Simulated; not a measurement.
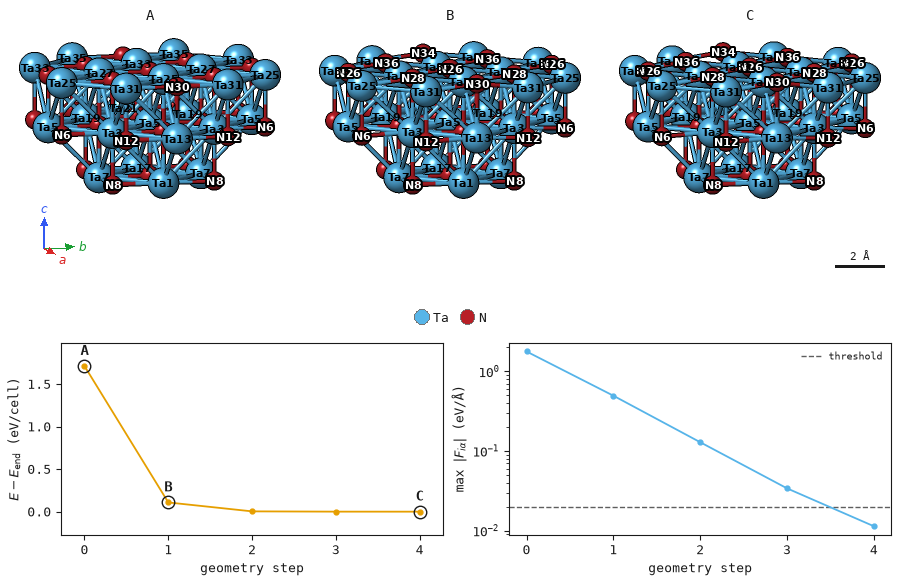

Frames of a constrained relaxation of a slab of composition TaN (cut from the Fm-3m phase), marked on the history of the run. The picture is a ball-and-stick view of the atoms within 5.8 Å of the atom that moves most (axes of the 1 × 2 repeat of the cell, outlined in the plane, without the vacuum (origin shifted)), seen slightly off an axis.

Case: flat (0 0 1) slab. 12 atoms are held fixed.

Method: DFT PBEsol, scalar-relativistic, plane waves, PAW.

Input file:
```yaml
crystal:
  lattice:
    - [13.1270682281, 0.0, 0.0]
    - [0.0, 4.3756894094, 0.0]
    - [0.0, 0.0, 18.5635341141]
  atoms:
    - { symbol: Ta, position: [0.1666666667, 0.0, 0.0808035793] }
    - { symbol: "N", position: [0.0, 0.0, 0.0808035793] }
    - { symbol: Ta, position: [0.1666666667, 0.5, 0.1986607012] }
    - { symbol: "N", position: [0.0, 0.5, 0.1986607012] }
    - { symbol: Ta, position: [0.0, 0.0, 0.1986607012] }
    - { symbol: "N", position: [0.1666666667, 0.0, 0.1986607012] }
    - { symbol: Ta, position: [0.0, 0.5, 0.0808035793] }
    - { symbol: "N", position: [0.1666666667, 0.5, 0.0808035793] }
    - { symbol: Ta, position: [0.5, 0.0, 0.0808035793] }
    - { symbol: "N", position: [0.3333333333, 0.0, 0.0808035793] }
    - { symbol: Ta, position: [0.5, 0.5, 0.1986607012] }
    - { symbol: "N", position: [0.3333333333, 0.5, 0.1986607012] }
    - { symbol: Ta, position: [0.3333333333, 0.0, 0.1986607012] }
    - { symbol: "N", position: [0.5, 0.0, 0.1986607012] }
    - { symbol: Ta, position: [0.3333333333, 0.5, 0.0808035793] }
    - { symbol: "N", position: [0.5, 0.5, 0.0808035793] }
    - { symbol: Ta, position: [0.8333333333, 0.0, 0.0808035793] }
    - { symbol: "N", position: [0.6666666667, 0.0, 0.0808035793] }
    - { symbol: Ta, position: [0.8333333333, 0.5, 0.1986607012] }
    - { symbol: "N", position: [0.6666666667, 0.5, 0.1986607012] }
    - { symbol: Ta, position: [0.6666666667, 0.0, 0.1986607012] }
    - { symbol: "N", position: [0.8333333333, 0.0, 0.1986607012] }
    - { symbol: Ta, position: [0.6666666667, 0.5, 0.0808035793] }
    - { symbol: "N", position: [0.8333333333, 0.5, 0.0808035793] }
    - { symbol: Ta, position: [0.1666666667, 0.0, 0.3165178232] }
    - { symbol: "N", position: [0.0, 0.0, 0.3165178232] }
    - { symbol: Ta, position: [0.0, 0.5, 0.3165178232] }
    - { symbol: "N", position: [0.1666666667, 0.5, 0.3165178232] }
    - { symbol: Ta, position: [0.5, 0.0, 0.3165178232] }
    - { symbol: "N", position: [0.3333333333, 0.0, 0.3165178232] }
    - { symbol: Ta, position: [0.3333333333, 0.5, 0.3165178232] }
    - { symbol: "N", position: [0.5, 0.5, 0.3165178232] }
    - { symbol: Ta, position: [0.8333333333, 0.0, 0.3165178232] }
    - { symbol: "N", position: [0.6666666667, 0.0, 0.3165178232] }
    - { symbol: Ta, position: [0.6666666667, 0.5, 0.3165178232] }
    - { symbol: "N", position: [0.8333333333, 0.5, 0.3165178232] }
basis:
  ecutwfc: 420
kpoints:
  mp_grid: { grid: [3, 8, 1] }
hamiltonian:
  xc: pbesol
scf:
  occupations: { method: gaussian, width: 0.1 }
output:
  forces: true
  eigenvalues: true
  populations: true
  write_density: true
  write_potential: true
  elf: true
  volumetric_format: npy
relax:
  adjacent_minimum: "off"
  f_tol: 0.02
  max_steps: 45
  constraints: [{ sites: [0, 1, 6, 7, 8, 9, 14, 15, 16, 17, 22, 23] }]
efield:
  axis: 3
  dipole_correction: true
  ramp_width: 0.04
```

Launched with:
```bash
dft run input.yaml --threads 4 --pin off --max-ram 11264MiB --backend cpu --events-out ev --progress --plain --runs-dir out
```

### Describe the path.

Over 4 geometry steps the energy falls by 1.712 eV per cell of the calculation. The largest force component left free by the constraints goes from 1.8 to 0.011 eV/Å. The largest moves, 0.18 Å, are those of N26, N28, N30, N32, N34 and N36. N26 goes along the normal (+c). Largest moves by element: N 0.18 Å, Ta 0.13 Å. The cell stays as it was. Some distances before and after: Ta13–N30 2.188 → 2.330 Å, Ta13–Ta25 3.094 → 2.980 Å, N12–Ta31 2.188 → 2.123 Å, N2–Ta5 2.188 → 2.222 Å. Among the angles between lasting bonds that change: Ta25–N28–Ta25 180.0° → 164.0°, Ta3–N28–Ta25 90.0° → 82.0°, Ta3–N4–Ta19 180.0° → 174.8°. Cost: 2.9 min on 4 threads of Intel(R) Xeon(R) 6975P-C (Granite Rapids), on a shared host, peak memory 4.5 GiB. From step 0 to 1: Ta atoms move most (0.13 Å), energy −1.604 eV per cell of the calculation. From step 1 to 4: N atoms move most (0.06 Å), energy −0.108 eV per cell of the calculation.

```tsv
step	E − E(0), meV/atom	largest force component, eV/Å
0	0.00	1.7794
1	-44.55	0.4951
2	-47.46	0.1288
3	-47.55	0.0339
4	-47.56	0.0113
```
